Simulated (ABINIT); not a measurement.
**Phonon bands calculation, with input and output: LuN (part 1 of 4)**

- system: LuN (Fm-3m, 2 atoms in the cell)
- method: Kohn-Sham DFT of a periodic cell, LDA, JTH PAW LDA v2.0, no spin polarisation (ABINIT 10.8.3)

The structure derives from an entry of the Crystallography Open Database.

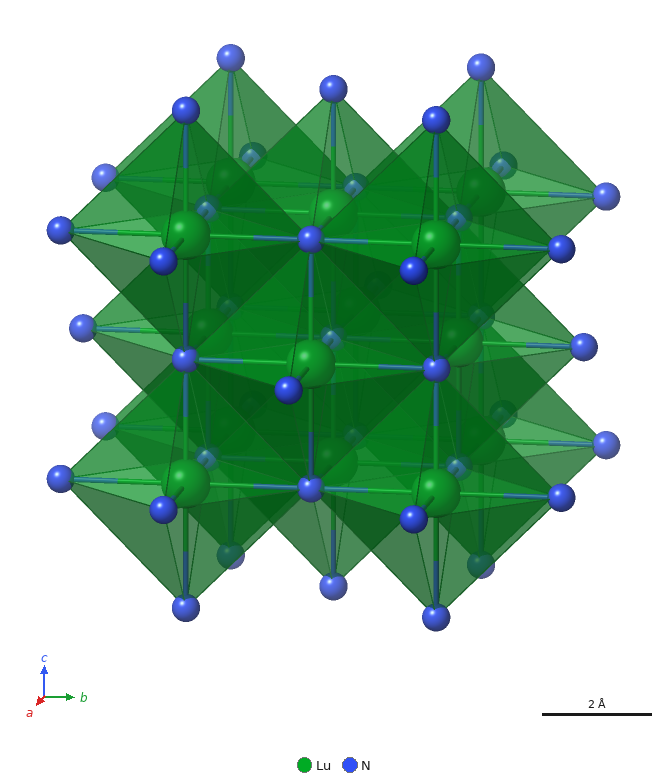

Fig. 1: The input geometry (polyhedral view of the cell 4 times as large as that of the calculation, set on its symmetry axes, seen slightly off an axis; polyhedra are completed across the faces of the cell).

### Key numbers

| quantity | value |
| --- | --- |
| outcome | converged |
| space group (tolerance 0.01 Å) | Fm-3m (225) |
| electrons treated | 30 |
| free energy | −7845.1863 eV |
| Fermi energy of the self-consistent step | 8.527 eV |
| pressure | 0.11 GPa |
| largest force (length of the vector) | under 0.001 eV/Å |
| hardware | 1 thread of Arm Neoverse V1, 24 GiB of memory available, shared host |
| wall time | 33 min |
| peak memory | 0.89 GiB |

### Remarks

Further notes kept with the run: chneut/=0 not allowed with q/=0 => chneut reset to 0 locally; asr/=0 not allowed with q/=0 => asr reset to 0 locally. Points of doubt noted for this run: k mesh coarse for metal response. The k-point mesh may be coarse for a cell of this size, so the results may not be converged.

### Input
```
ndtset 4

pp_dirpath "./"
pseudos "Lu.LDA_PW-JTH.xml, N.LDA_PW-JTH.xml"

acell 3*1.0
rprim
     0.0000000000     4.4295101182     4.4295101182
     4.4295101182     0.0000000000     4.4295101182
     4.4295101182     4.4295101182     0.0000000000
ntypat 2
znucl 71 7
natom 2
typat 1 2
chkprim 0
chksymtnons 0
tolsym 1.0e-6
xred
            0.0            0.0            0.0
            1/2            1/2            1/2

ecut 26.0
pawecutdg 48.0
ecutsm 0.5

ngkpt 4 4 4
nshiftk 4
shiftk
     0.5000000000     0.5000000000     0.5000000000
     0.5000000000     0.0000000000     0.0000000000
     0.0000000000     0.5000000000     0.0000000000
     0.0000000000     0.0000000000     0.5000000000

ixc 7

nband 23
occopt 3
tsmear 0.05 eV

nstep 80

prteig 0
prtebands 0
prtwf 0
prtden 0
prtpot 0

kptopt1 1
tolvrs1 1.0e-11
prtwf1 1
tolwfr1 1.0e-14
nbdbuf1 4
nline1 6

rfphon2 1
rfatpol2 1 2
rfdir2 1 1 1
getwfk2 1
kptopt2 2
nqpt2 1
qpt2 0.0 0.0 0.0
tolvrs2 1.0e-9

rfphon3 1
rfatpol3 1 2
rfdir3 1 1 1
getwfk3 1
kptopt3 3
nqpt3 1
qpt3 1/2 0.0 0.0
tolvrs3 1.0e-9

rfphon4 1
rfatpol4 1 2
rfdir4 1 1 1
getwfk4 1
kptopt4 3
nqpt4 1
qpt4 1/2 1/2 0.0
tolvrs4 1.0e-9
```

### File mrgddb.in
```
merged_DDB
LuN
4
runo_DS1_DDB
runo_DS2_DDB
runo_DS3_DDB
runo_DS4_DDB
```

### File anaddb.abi
```
ddb_filepath "merged_DDB"
output_file "anaddb.abo"
outdata_prefix "ana"
asr 2
chneut 0
dipdip 0
dieflag 0
enunit 0
ifcflag 1
brav 1
ngqpt 2 2 2
nqshft 1
q1shft 0.0 0.0 0.0
nqpath 10
ndivsm 6
qpath
     0.0000000000     0.0000000000     0.0000000000
     0.5000000000     0.0000000000     0.5000000000
     0.5000000000     0.2500000000     0.7500000000
     0.3750000000     0.3750000000     0.7500000000
     0.0000000000     0.0000000000     0.0000000000
     0.5000000000     0.5000000000     0.5000000000
     0.6250000000     0.2500000000     0.6250000000
     0.5000000000     0.2500000000     0.7500000000
     0.5000000000     0.5000000000     0.5000000000
     0.3750000000     0.3750000000     0.7500000000
prtdos 2
ng2qpt 20 20 20
dosdeltae 2.0e-5
```

Launch command:
```bash
abinit run.abi > log 2>&1
mrgddb < mrgddb.in > mrgddb.log 2>&1
anaddb anaddb.abi > anaddb.log 2>&1
```

### What the program printed
```
.Version 10.8.3 of ABINIT
 DATASET    1 : space group Fm -3 m (#225); Bravais cF (face-center cubic)
================================================================================
 Values of the parameters that define the memory need for DATASET  1.
     intxc =       0    ionmov =       0      iscf =      17    lmnmax =      32
     lnmax =       8     mgfft =      30  mpssoang =       4    mqgrid =    3001
     natom =       2  nloc_mem =       2    nspden =       1   nspinor =       1
    nsppol =       1      nsym =      48    n1xccc =       1    ntypat =       2
    occopt =       3   xclevel =       1
       mpw =        1111          nfft =       27000          nkpt =          10
 PAW method is used; the additional fine FFT grid is defined by:
   mgfftf=        40    nfftf =     64000
================================================================================
================================================================================

 DATASET    2 : space group Fm -3 m (#225); Bravais cF (face-center cubic)
================================================================================
 Values of the parameters that define the memory need for DATASET  2 (RF).
     intxc =       0      iscf =       7    lmnmax =      32     lnmax =       8
     mgfft =      30  mpssoang =       4    mqgrid =    3001     natom =       2
  nloc_mem =       2    nspden =       1   nspinor =       1    nsppol =       1
      nsym =      48    n1xccc =       1    ntypat =       2    occopt =       3
   xclevel =       1
      nfft =       27000          nkpt =         128
================================================================================
================================================================================

 DATASET    3 : space group Fm -3 m (#225); Bravais cF (face-center cubic)
================================================================================
 Values of the parameters that define the memory need for DATASET  3 (RF).
     intxc =       0      iscf =       7    lmnmax =      32     lnmax =       8
     mgfft =      30  mpssoang =       4    mqgrid =    3001     natom =       2
  nloc_mem =       2    nspden =       1   nspinor =       1    nsppol =       1
      nsym =      48    n1xccc =       1    ntypat =       2    occopt =       3
   xclevel =       1
      nfft =       27000          nkpt =         256
================================================================================
================================================================================

 DATASET    4 : space group Fm -3 m (#225); Bravais cF (face-center cubic)
================================================================================
 Values of the parameters that define the memory need for DATASET  4 (RF).
     intxc =       0      iscf =       7    lmnmax =      32     lnmax =       8
     mgfft =      30  mpssoang =       4    mqgrid =    3001     natom =       2
  nloc_mem =       2    nspden =       1   nspinor =       1    nsppol =       1
      nsym =      48    n1xccc =       1    ntypat =       2    occopt =       3
   xclevel =       1
      nfft =       27000          nkpt =         256
================================================================================
================================================================================

--------------------------------------------------------------------------------
------------- Echo of variables that govern the present computation ------------
--------------------------------------------------------------------------------
 -outvars: echo values of preprocessed input variables --------
            acell      1.0000000000E+00  1.0000000000E+00  1.0000000000E+00 Bohr
              amu      1.74967000E+02  1.40067400E+01
          chkprim           0
      chksymtnons           0
             ecut      2.60000000E+01 Hartree
           ecutsm      5.00000000E-01 Hartree
           getwfk1          0
           getwfk2          1
           getwfk3          1
           getwfk4          1
             iscf1         17
             iscf2          7
             iscf3          7
             iscf4          7
              ixc           7
           jdtset        1    2    3    4
                       outvar_i_n : Printing only first  50 k-points.
           kptopt1          1
           kptopt2          2
           kptopt3          3
           kptopt4          3
         kptrlatt        4   -4    4     -4    4    4     -4   -4    4
          kptrlen      3.54360809E+01
            natom           2
            nband1         23
            nband2         23
            nband3         23
            nband4         23
           nbdbuf1          4
           nbdbuf2          2
           nbdbuf3          2
           nbdbuf4          2
           ndtset           4
            ngfft          30      30      30
          ngfftdg1         40      40      40
          ngfftdg2         40      40      40
          ngfftdg3         45      45      45
          ngfftdg4         45      45      45
             nkpt1         10
             nkpt2        128
             nkpt3        256
             nkpt4        256
            nline1          6
            nline2          4
            nline3          4
            nline4          4
             nqpt1          0
             nqpt2          1
             nqpt3          1
             nqpt4          1
            nstep          80
             nsym          48
           ntypat           2
                       prtocc : prtvol=0, do not print more k-points.
                       prtocc : prtvol=0, do not print more k-points.
                       prtocc : prtvol=0, do not print more k-points.
           occopt           3
        optdriver1          0
        optdriver2          1
        optdriver3          1
        optdriver4          1
        pawecutdg      4.80000000E+01 Hartree
           prtden           0
        prtebands           0
           prteig           0
            prtwf1          1
            prtwf2          0
            prtwf3          0
            prtwf4          0
              qpt1     0.00000000E+00  0.00000000E+00  0.00000000E+00
              qpt2     0.00000000E+00  0.00000000E+00  0.00000000E+00
              qpt3     5.00000000E-01  0.00000000E+00  0.00000000E+00
              qpt4     5.00000000E-01  5.00000000E-01  0.00000000E+00
           rfphon1          0
           rfphon2          1
           rfphon3          1
           rfphon4          1
            rprim      0.0000000000E+00  4.4295101182E+00  4.4295101182E+00
                       4.4295101182E+00  0.0000000000E+00  4.4295101182E+00
                       4.4295101182E+00  4.4295101182E+00  0.0000000000E+00
           shiftk      5.00000000E-01  5.00000000E-01  5.00000000E-01
          spgroup         225
           tolsym      1.00000000E-06
           tolvrs1     1.00000000E-11
           tolvrs2     1.00000000E-09
           tolvrs3     1.00000000E-09
           tolvrs4     1.00000000E-09
           tolwfr1     1.00000000E-14
           tolwfr2     0.00000000E+00
           tolwfr3     0.00000000E+00
           tolwfr4     0.00000000E+00
           tsmear      1.83746611E-03 Hartree
            typat      1  2
           useylm           1
                       outvars : Printing only first  50 k-points.
           xangst      0.0000000000E+00  0.0000000000E+00  0.0000000000E+00
                       2.3439958084E+00  2.3439958084E+00  2.3439958084E+00
            xcart      0.0000000000E+00  0.0000000000E+00  0.0000000000E+00
                       4.4295101182E+00  4.4295101182E+00  4.4295101182E+00
             xred      0.0000000000E+00  0.0000000000E+00  0.0000000000E+00
                       5.0000000000E-01  5.0000000000E-01  5.0000000000E-01
            znucl       71.00000    7.00000

================================================================================

 chkinp: Checking input parameters for consistency, jdtset=   1.

 chkinp: Checking input parameters for consistency, jdtset=   2.

 chkinp: Checking input parameters for consistency, jdtset=   3.

 chkinp: Checking input parameters for consistency, jdtset=   4.

================================================================================
== DATASET  1 ==================================================================

--- !DatasetInfo
iteration_state: {dtset: 1, }
dimensions: {natom: 2, nkpt: 10, mband: 23, nsppol: 1, nspinor: 1, nspden: 1, mpw: 1111, }
cutoff_energies: {ecut:  26.0, pawecutdg:  48.0, }
electrons: {nelect:   3.00000000E+01, charge:   0.00000000E+00, occopt:   3.00000000E+00, tsmear:   1.83746611E-03, }
meta: {optdriver: 0, ionmov: 0, optcell: 0, iscf: 17, paral_kgb: 0, }
...

 Exchange-correlation functional for the present dataset will be:
  LDA: Perdew-Wang 92 LSD fit to Ceperley-Alder data - ixc=7
  J.P.Perdew and Y.Wang, PRB 45, 13244 (1992)

 Real(R)+Recip(G) space primitive vectors, cartesian coordinates (Bohr,Bohr^-1):
 R(1)=  0.0000000  4.4295101  4.4295101  G(1)= -0.1128793  0.1128793  0.1128793
 R(2)=  4.4295101  0.0000000  4.4295101  G(2)=  0.1128793 -0.1128793  0.1128793
 R(3)=  4.4295101  4.4295101  0.0000000  G(3)=  0.1128793  0.1128793 -0.1128793
 Unit cell volume ucvol=  1.7381894E+02 bohr^3
 Angles (23,13,12)=  6.00000000E+01  6.00000000E+01  6.00000000E+01 degrees

 Coarse grid specifications (used for wave-functions):

 getcut: wavevector=  0.0000  0.0000  0.0000  ngfft=  30  30  30
         ecut(hartree)=     26.000   => boxcut(ratio)=   2.08872

 Fine grid specifications (used for densities):

 getcut: wavevector=  0.0000  0.0000  0.0000  ngfft=  40  40  40
         ecut(hartree)=     48.000   => boxcut(ratio)=   2.04740

--- Pseudopotential description ------------------------------------------------
- pspini: atom type   1  psp file is ./Lu.LDA_PW-JTH.xml
 Pseudopotential format is: paw10
 basis_size (lnmax)=  8 (lmn_size= 32), orbitals=   0   0   1   1   2   2   3   3
 Spheres core radius: rc_sph= 2.50723334
 Shapefunction is SIN type: shapef(r)=[sin(pi*r/rshp)/(pi*r/rshp)]**2
 Radius for shape functions =  2.31030136
 Compensation charge density is not taken into account in XC energy/potential

- pspini: atom type   2  psp file is ./N.LDA_PW-JTH.xml
 Pseudopotential format is: paw10
 basis_size (lnmax)=  4 (lmn_size=  8), orbitals=   0   0   1   1
 Spheres core radius: rc_sph= 1.20497474
 Shapefunction is SIN type: shapef(r)=[sin(pi*r/rshp)/(pi*r/rshp)]**2
 Radius for shape functions =  1.00243812
 Compensation charge density is not taken into account in XC energy/potential

   2.30998746E+03                                ecore*ucvol(ha*bohr**3)
--------------------------------------------------------------------------------

================================================================================

--- !BeginCycle
iteration_state: {dtset: 1, }
solver: {iscf: 17, nstep: 80, nline: 6, wfoptalg: 10, }
tolerances: {tolwfr: 1.00E-14, tolvrs: 1.00E-11, }
...

     iter   Etot(hartree)      deltaE(h)  residm     nres2
 ETOT  1  -281.37621548825    -2.814E+02 4.571E+01 1.131E+02
 ETOT  2  -294.15423430683    -1.278E+01 1.639E+00 3.176E+03
 ETOT  3  -288.24514480751     5.909E+00 2.577E+01 2.003E+02
 ETOT  4  -288.51741722844    -2.723E-01 8.347E-01 9.814E+01
 ETOT  5  -288.40194274109     1.155E-01 1.811E-01 4.057E+01
 ETOT  6  -288.42141517431    -1.947E-02 6.932E-04 4.516E+01
 ETOT  7  -288.40472522366     1.669E-02 8.593E-02 2.302E+01
 ETOT  8  -288.34211691409     6.261E-02 1.265E-01 6.489E+00
 ETOT  9  -288.32364008282     1.848E-02 2.105E-02 2.657E+00
 ETOT 10  -288.31336110883     1.028E-02 4.349E-02 9.461E-01
[... 50 further cycles ...]
 ETOT 61  -288.30527786975    -1.705E-12 2.028E-13 8.239E-10
 ETOT 62  -288.30527786975     5.684E-13 3.749E-13 5.135E-10
 ETOT 63  -288.30527786975     3.411E-13 2.404E-13 4.211E-12
 ETOT 64  -288.30527786975    -9.663E-13 1.078E-13 2.039E-12
 ETOT 65  -288.30527786975     6.821E-13 1.064E-13 4.202E-12
 ETOT 66  -288.30527786975    -5.116E-13 3.984E-14 1.399E-12
 ETOT 67  -288.30527786975     1.364E-12 1.880E-13 7.756E-11
 ETOT 68  -288.30527786975    -1.648E-12 1.584E-13 3.425E-12
 ETOT 69  -288.30527786975     1.364E-12 1.442E-13 1.542E-12
 ETOT 70  -288.30527786975     1.251E-12 9.964E-15 1.992E-13

 At SCF step   70  max residual=  9.96E-15 < tolwfr=  1.00E-14 AND nres2   =  1.99E-13 < tolvrs=  1.00E-11 =>converged.

 Cartesian components of stress tensor (hartree/bohr^3)
  sigma(1 1)= -3.65923627E-06  sigma(3 2)=  0.00000000E+00
  sigma(2 2)= -3.65923627E-06  sigma(3 1)=  0.00000000E+00
  sigma(3 3)= -3.65923627E-06  sigma(2 1)=  0.00000000E+00

--- !ResultsGS
iteration_state: {dtset: 1, }
comment   : Summary of ground state results
lattice_vectors:
- [  0.0000000,   4.4295101,   4.4295101, ]
- [  4.4295101,   0.0000000,   4.4295101, ]
- [  4.4295101,   4.4295101,   0.0000000, ]
lattice_lengths: [   6.26427,    6.26427,    6.26427, ]
lattice_angles: [ 60.000,  60.000,  60.000, ] # degrees, (23, 13, 12)
lattice_volume:   1.7381894E+02
convergence: {deltae:  1.251E-12, res2:  1.992E-13, residm:  9.964E-15, diffor: null, }
etotal    :  -2.88305278E+02
entropy   :   0.00000000E+00
fermie    :   3.13371194E-01
cartesian_stress_tensor: # hartree/bohr^3
- [ -3.65923627E-06,   0.00000000E+00,   0.00000000E+00, ]
- [  0.00000000E+00,  -3.65923627E-06,   0.00000000E+00, ]
- [  0.00000000E+00,   0.00000000E+00,  -3.65923627E-06, ]
pressure_GPa:   1.0766E-01
xred      :
- [  0.0000E+00,   0.0000E+00,   0.0000E+00, Lu]
- [  5.0000E-01,   5.0000E-01,   5.0000E-01,  N]
cartesian_forces: # hartree/bohr
- [ -0.00000000E+00,  -0.00000000E+00,  -0.00000000E+00, ]
- [ -0.00000000E+00,  -0.00000000E+00,  -0.00000000E+00, ]
force_length_stats: {min:   0.00000000E+00, max:   0.00000000E+00, mean:   0.00000000E+00, }
...

 Integrated electronic density in atomic spheres:
 ------------------------------------------------
 Atom  Sphere_radius  Integrated_density
    1        2.50723         22.95454402
    2        1.20497          2.54648647

================================================================================

 ----iterations are completed or convergence reached----
```
